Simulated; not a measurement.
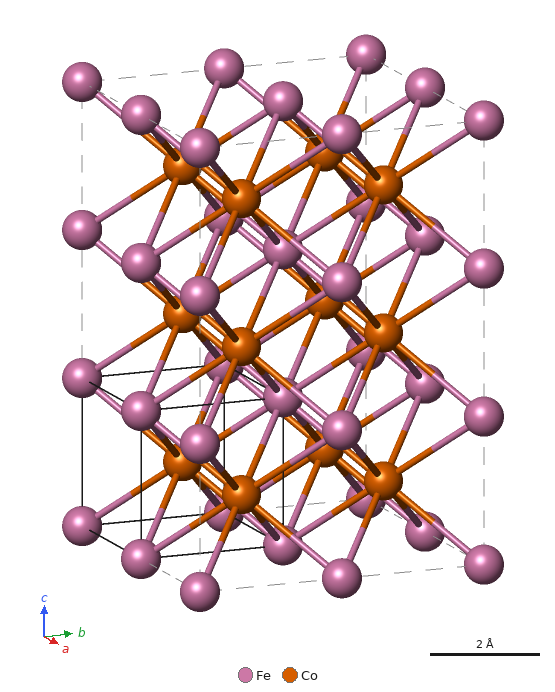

The figure gives a ball-and-stick picture of the atoms, viewed slightly off an axis. The solid frame is a single unit cell within a 2×2×3 block. Cell: a = 2.845 Å, b = 2.845 Å, c = 2.816 Å, α = 90.00°, β = 90.00°, γ = 90.00°.

- Its composition is FeCo.
- Strictly the space group is P4/mmm (No. 123, within 0.01 Å). It is a distorted form of a primitive cubic structure, space group Pm-3m (No. 221) within 0.25 Å: caesium chloride (CsCl, B2) type.
- Atoms per cell: 2 (1 Fe, 1 Co).
- Each Fe atom is coordinated by eight Co in a cubic arrangement at about 2.5 Å. Co is surrounded by eight Fe in a cubic arrangement at about 2.5 Å. Some metal-metal contacts may not be counted.
- The bonds build a three-dimensional framework.

It goes back to a structure listed in the Materials Project. Later steps of the study changed the cell or its atoms. The program was used for an electronic-structure calculation on it.

Timing: the PBE single point behind this (2 atoms in its input) took 49 s (wall time) on one thread (processor not recorded). Command: `dft run input.yaml --threads 1 --pin off --max-ram 1331MiB --backend cpu --events-out ev --progress --plain --runs-dir out`. The program was a development build.
